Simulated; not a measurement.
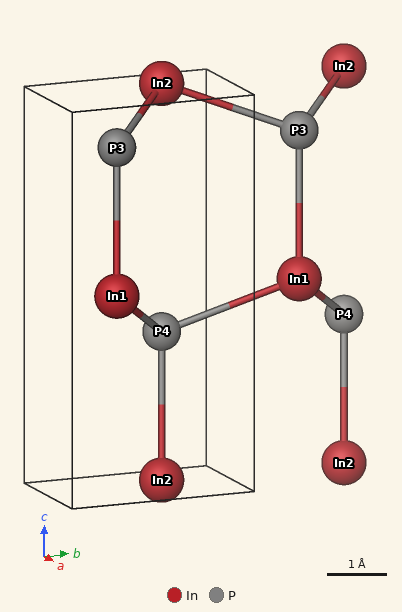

Reference structure: crystalline InP (set up in P6_3mc). Style: ball-and-stick. Shown: the cell of the calculation, repeated 1 × 2 × 1 with one cell outlined, slightly off an axis.

These are results of an electronic-structure code, DFT PBEsol, scalar-relativistic, plane waves, PAW, not measurements. (plane-wave cutoff 420 eV; k-point mesh 12 × 12 × 6; occupations gaussian; no spin polarisation) Smearing widths differ between the runs.

Now this is done to it. Every phosphorus atom is replaced by arsenic, which gives InAs. Cell and atoms are relaxed again (to zero pressure within 0.1 GPa, forces under 0.01 eV/Å).

What is the effect?

Answer. The volume per atom goes from 25.38 to 28.18 Å³. The volume changes by +11.0 %, with a = b 4.149 → 4.295 Å (+3.5 %), c 6.811 → 7.057 Å (+3.6 %). The space group stays P6_3mc (No. 186).

Drawn alike, the variant:

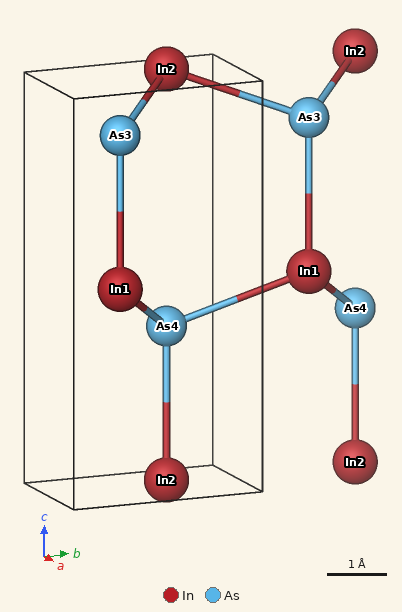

Of two of the runs behind this (PBEsol cell relaxation; inputs of 4 atoms), the shorter took 73 s of wall time and the longer 89 s, on one thread of AMD EPYC 7R43 (Zen 3) or Intel Xeon Platinum 8259CL (Skylake/Cascade Lake). The hosts were shared with other jobs. The program was a development build.
